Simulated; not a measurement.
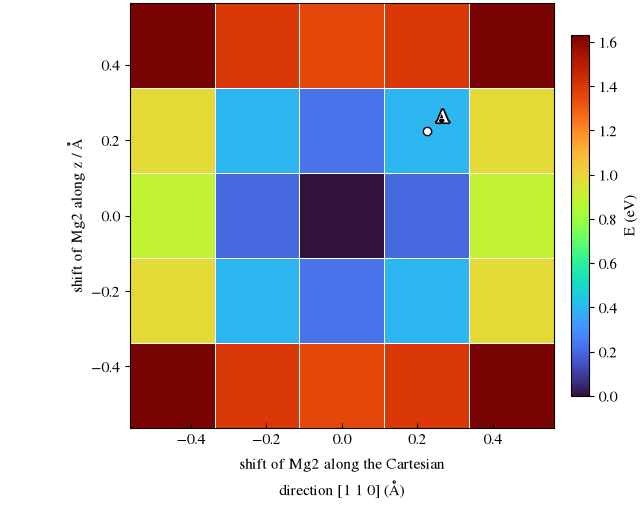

RbMgF3 (Pm-3m, No. 221; 5 atoms in the cell). Atom Mg2 is moved over a plane while all other atoms and the cell stay fixed (its periodic images move with it) (x, y and z along the cube axes). The first coordinate is: shift of Mg2 along the Cartesian direction [1 1 0]; the second: shift of Mg2 along z. Grid: 5 × 5 points; 9 points were computed and 16 follow by symmetry. Points are written as (first, second). Energies are in eV per cell, from the lowest grid point. The reference cell is the one listed in the database, not relaxed at this level. The k-mesh is coarse, so small energy differences aren't converged. Theory: DFT r2SCAN, scalar-relativistic, plane waves, PAW. Settings: cutoff 500 eV, k-mesh 2×2×2 (coarse), gaussian smearing 0.05 eV, no spin polarisation.

In the figure: one coloured cell a grid point, the point A.

### Is A at rest? If not, where is it pushed?

A, at (0.225 Å, 0.225 Å), is not a stationary point. The computed force is 2.5 eV/Å in the plane, pointing down and left in the picture (components −1.6 and −2.0 eV/Å).
